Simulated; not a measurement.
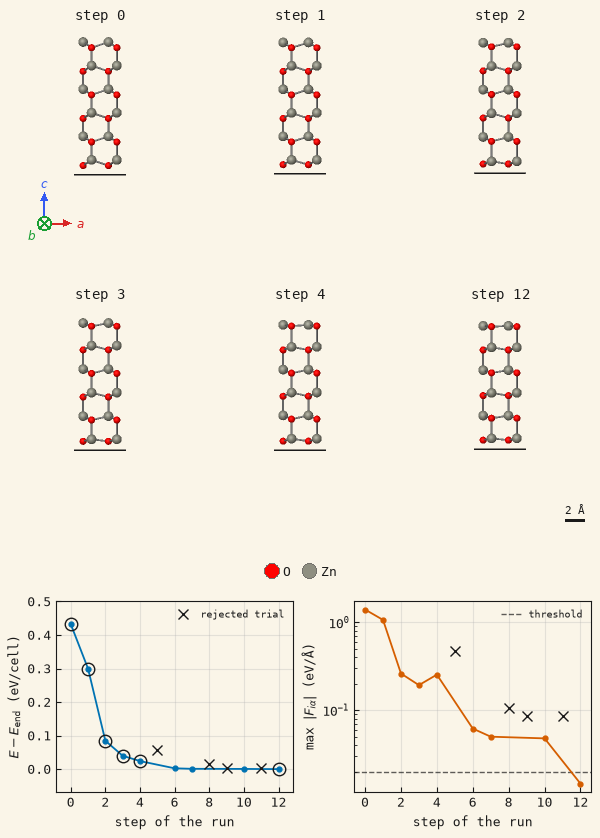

Frames of a relaxation of a slab of composition ZnO (cut from the P6_3mc phase), marked on the history of the run. Style: ball-and-stick. Shown: the 2 × 2 repeat of the cell, outlined in the plane, without the vacuum, along the b axis.

Case: (0 0 1) slab, atoms relaxed. The slab is the (0 0 1) face of ZnO.

Theory: DFT PBEsol, scalar-relativistic, plane waves, PAW.

Input
```yaml
crystal:
  lattice:
    - [3.2300563402, 0.0, 0.0]
    - [-1.6150281701, 2.7973108462, 0.0]
    - [0.0, 0.0, 28.6666317632]
  atoms:
    - { symbol: O, position: [0.3333333333, 0.6666666667, 0.2616282255] }
    - { symbol: Zn, position: [0.6666666667, 0.3333333333, 0.2836475183] }
    - { symbol: O, position: [0.6666666667, 0.3333333333, 0.3525730768] }
    - { symbol: Zn, position: [0.3333333333, 0.6666666667, 0.3745923695] }
    - { symbol: O, position: [0.3333333333, 0.6666666667, 0.443517928] }
    - { symbol: Zn, position: [0.6666666667, 0.3333333333, 0.4655372208] }
    - { symbol: O, position: [0.6666666667, 0.3333333333, 0.5344627792] }
    - { symbol: Zn, position: [0.3333333333, 0.6666666667, 0.556482072] }
    - { symbol: O, position: [0.3333333333, 0.6666666667, 0.6254076305] }
    - { symbol: Zn, position: [0.6666666667, 0.3333333333, 0.6474269232] }
    - { symbol: O, position: [0.6666666667, 0.3333333333, 0.7163524817] }
    - { symbol: Zn, position: [0.3333333333, 0.6666666667, 0.7383717745] }
basis:
  ecutwfc: 420
kpoints:
  mp_grid: { grid: [9, 9, 1] }
hamiltonian:
  xc: pbesol
scf:
  occupations: { method: gaussian, width: 0.05 }
output:
  forces: true
  eigenvalues: true
  write_density: true
  write_potential: true
  elf: true
  volumetric_format: npy
relax:
  adjacent_minimum: "off"
  f_tol: 0.02
  max_steps: 60
efield:
  axis: 3
  dipole_correction: true
  ramp_width: 0.04
```

Run as
```bash
dft run input.yaml --threads 1 --pin off --max-ram 3072MiB --backend cpu --events-out ev --progress --plain --runs-dir out
```

What happens along the run?

Over 8 accepted moves (12 points after the start) the energy falls by 0.433 eV per cell of the calculation. Largest force component: 1.4 eV/Å at the start, 0.015 eV/Å at the end. The line search rejected the trial steps at points 5, 8, 9, 11 of the run, counted from 0. The largest move relative to the structure's centre is that of Zn12, 0.53 Å along the normal (−c). By element the largest moves are Zn 0.53 Å, O 0.49 Å. The cell doesn't change. Some distances before and after: Zn10–O11 1.976 → 2.287 Å, Zn8–O9 1.976 → 2.226 Å, Zn2–O3 1.976 → 2.219 Å, Zn6–O7 1.976 → 2.207 Å. Among the angles between lasting bonds that change: Zn10–O11–Zn12 108.7° → 92.9°, O1–Zn2–O3 108.7° → 96.4°, O3–Zn4–O5 108.7° → 99.1°. From step 0 to 1: O1 moves most (0.10 Å), energy −0.133 eV per cell of the calculation. From step 1 to 2: Zn2 moves most (0.16 Å), energy −0.215 eV per cell of the calculation. From step 2 to 3: O1 moves most (0.19 Å), energy −44.7 meV per cell of the calculation. From step 3 to 4: Zn12 moves most (0.20 Å), energy −15.9 meV per cell of the calculation. From step 4 to 12: Zn12 moves most (0.11 Å), energy −24.0 meV per cell of the calculation.

| step | E − E(0), meV/atom | largest force component, eV/Å | note |
| --- | --- | --- | --- |
| 0 | 0.00 | 1.4053 |  |
| 1 | -11.09 | 1.0703 |  |
| 2 | -29.02 | 0.2619 |  |
| 3 | -32.75 | 0.1932 |  |
| 4 | -34.07 | 0.2544 |  |
| 5 | -31.37 | 0.4778 | rejected |
| 6 | -35.86 | 0.0618 |  |
| 7 | -35.99 | 0.0499 |  |
| 8 | -34.68 | 0.1047 | rejected |
| 9 | -35.91 | 0.0852 | rejected |
| 10 | -36.02 | 0.0477 |  |
| 11 | -35.73 | 0.0848 | rejected |
| 12 | -36.06 | 0.0146 |  |

Cost: the PBEsol relaxation behind this (12 atoms in its input) took 3.5 min of wall time on one thread (processor not recorded). The program was a development build.
